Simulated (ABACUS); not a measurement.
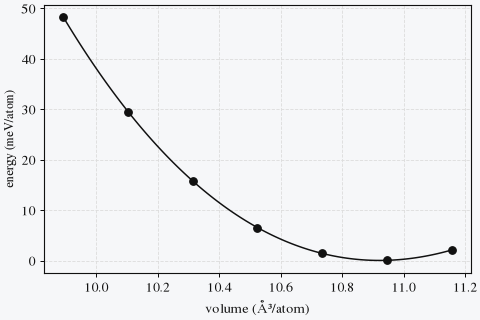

The picture above shows the energy against volume for NaFeO₂, space group R-3m (No. 166).

Structure:
```yaml
crystal:
  lattice:
    - [1.50900, 0.87122, 5.33705]
    - [-1.50900, 0.87122, 5.33705]
    - [0.00000, -1.74245, 5.33705]
  atoms:
    - { symbol: Fe, position: [0.50000, 0.50000, 0.50000] }
    - { symbol: Na, position: [0.00000, 0.00000, 0.00000] }
    - { symbol: O, position: [0.23486, 0.23486, 0.23486] }
    - { symbol: O, position: [0.76514, 0.76514, 0.76514] }
```

Method: DFT in plane waves or numerical atomic orbitals with pseudopotentials, collinear spins; energies at scaled volumes of the given cell, shape and fractions fixed, counted from the fit's minimum, third-order Birch-Murnaghan fit (ABACUS 3.10.1). Level: PBE, collinear spin.

- k mesh: 10×10×10
- occupations: Fermi–Dirac
- smearing width: 0.05 eV
- potentials: PseudoDojo NC SR 0.4.1 PBE standard
- wave cutoff: 1225 eV
- density cutoff: 4898 eV
- program settings: basis pw

### How stiff is the solid, and where is its volume at rest?

A third-order Birch–Murnaghan fit gives V0 = 10.92 Å³/atom, B0 = 136 GPa and B′ = 3.8.

Keep in mind: the atomic fractions, and in a volume scan the shape, are frozen while scaling, which makes layered, chain and framework solids too stiff.

Time and hardware: 8 timed runs behind this (PBE equation of state; inputs of 4 atoms) took 2.1 to 18 min of wall time each (median 2.6 min), on 4 MPI ranks of AMD EPYC 9R45 (Zen 5). Launch command: `OMP_NUM_THREADS=1 mpirun -np 4 abacus > log`. The hosts were shared with other jobs, which can slow a run.
